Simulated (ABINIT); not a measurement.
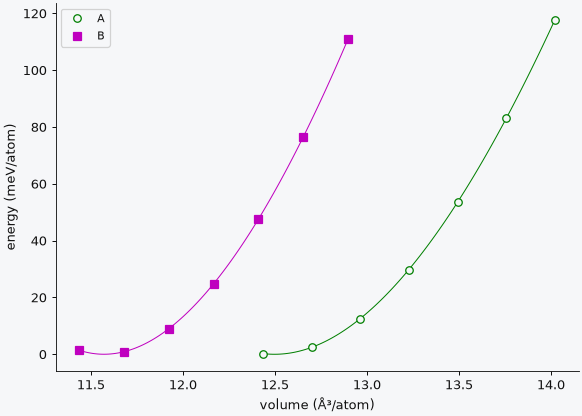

The figure compares two calculations of the energy against volume, each curve from its own zero. The first is for ZrC, space group Fm-3m (No. 225).

The cell holds 2 atoms.

Computed with ABINIT 10.8.3: plane-wave DFT, no spin polarisation; energies at scaled volumes of the given cell, shape and fractions fixed, counted from the fit's minimum, third-order Birch-Murnaghan fit. Level: LDA.

- k mesh: 10×10×10
- occupations: Fermi–Dirac
- smearing width: 0.05 eV
- potentials: JTH PAW LDA v2.0
- wave cutoff: 544.2 eV
- program settings: ecut fine grid 1088.46 eV

In the second, C is replaced by N on all its sites, which gives ZrN in the same structure. The second calculation uses wave cutoff 680.2847 eV.

**Which of A and B is the second calculation, and what did the change do?**

B. The equilibrium volume falls from 12.50 to 11.57 Å³/atom (−7.4 %) and the bulk modulus rises from 247 to 283 GPa (+15 %).

For ZrC, limits of the calculation: pressures at fixed basis lie under the slope of the energies.

For ZrN, limits of the calculation: pressures at fixed basis lie under the slope of the energies; the cutoff is too low for a sound stress, which is left out.

V0 and the bulk modulus come from third-order Birch–Murnaghan fits.

Time and hardware: of two timed runs behind this (LDA equation of state; inputs of 2 atoms), the shorter took 80 s of wall time and the longer 2.2 min, on one thread of Arm Neoverse V1. Launch command: `abinit run.abi > log 2>&1`. The hosts were shared with other jobs, which can slow a run.
